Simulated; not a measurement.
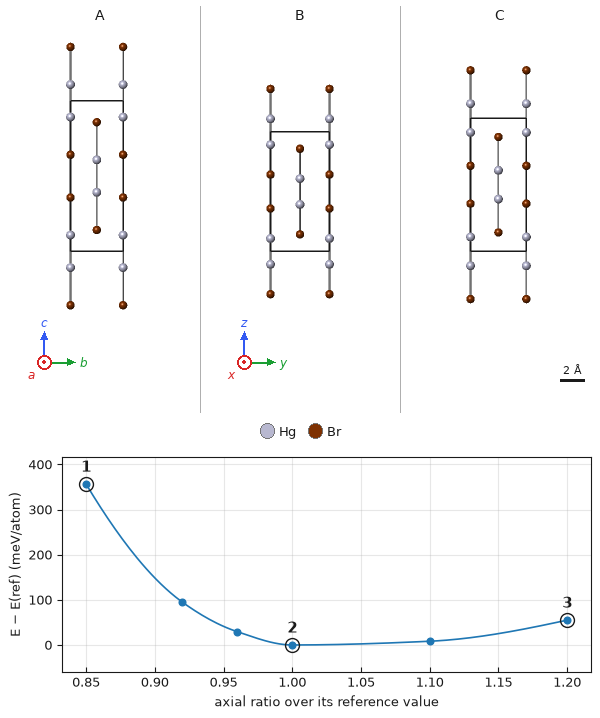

Energy scan for crystalline HgBr (I4/mmm), in which the ratio of the cell's length along z to its lengths across, counted as 1 for the reference, is changed at fixed volume (a c/a path), with the atoms kept at their fractional coordinates. x, y and z are the Cartesian axes of the input. The frames are shuffled; the numbered points of the plot belong to them. The picture is a ball-and-stick view of the conventional cell (2 times the calculation's cell), seen along the a axis. Lengths and directions refer to the drawn axes.

All numbers below come from DFT LDA, scalar-relativistic, plane waves, PAW. Settings: plane-wave cutoff 420 eV; k-point mesh 10 × 10 × 10; occupations gaussian; smearing width 0.05 eV; no spin polarisation. Energies (free energies at the smearing named) are counted from the cell as listed in its source, which wasn't relaxed.

Q: Which frame belongs to which numbered point?

A: Point 1 is frame B (the relative ratio 0.85, 356 meV/atom); 2 is frame C (the relative ratio 1.00, 0 meV/atom); 3 is frame A (the relative ratio 1.20, 55 meV/atom). Of the computed points the lowest is at the relative ratio 1.00, 0 meV/atom. At the ends of the scan the energy is 356 meV/atom (0.85) and 55 meV/atom (1.20). The unrelaxed reference is under a pressure of −1.7 GPa. The distortion keeps the space group I4/mmm. At the relative ratio 1.20 the cell of the drawing goes a 4.660 → 4.385 Å, b 4.660 → 4.385 Å, c 11.120 → 12.557 Å. The band gap on the mesh, 1.32 eV in the reference, closes at 1.20.

Time and hardware: 6 of the runs behind this (LDA single point; inputs of 4 atoms) needed 12 to 14 s of wall time each (median 14 s), on one thread (processor not recorded). The program was a development build.
